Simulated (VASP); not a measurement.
System: wurtzite GaN, space group P6_3mc (No. 186), 4 atoms in the cell.

```
Ga N
1.0
     3.18023    0.00000    0.00000
    -1.59012    2.75416    0.00000
     0.00000    0.00000    5.18322
Ga N
2 2
Direct
  0.33333 0.66667 0.99924
  0.66667 0.33333 0.49924
  0.33333 0.66667 0.37576
  0.66667 0.33333 0.87576
```

Computed with VASP 6.6.1: PBEsol, VASP PAW PBE potentials, release 64 (Ga_d, N), no spin polarisation, no spin-orbit coupling, 12×12×5 k mesh, 520 eV cutoff.

Predict the main features of the density of states.

There is a gap; over the k points computed it is 1.91 eV (direct to within 0.02 eV). Within the window shown, the tallest peak of the filled states lies 1.5 eV under the valence-band top, at about 3.3 states per eV and cell.

The PAW data sets were made with another functional. LDA, GGA and most meta-GGA functionals understate gaps. The cell was relaxed beforehand with PBEsol.

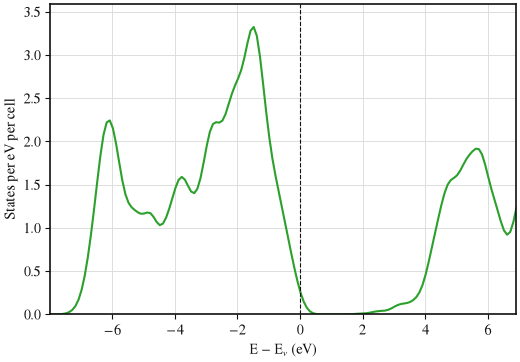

Density of states. Energies are counted from the top of the valence band. The DOS curve is built from the levels of the k mesh with Gaussians 0.55 eV wide, which also blur the band edges; ripples of that width can come from the mesh.

Cost: the PBEsol band structure behind this (4 atoms in its input) needed 1.7 min on one MPI rank of Intel Xeon Platinum 8375C (Ice Lake). Command: `mpirun -np 1 vasp_std > vasp.out`. The host was shared with other jobs.
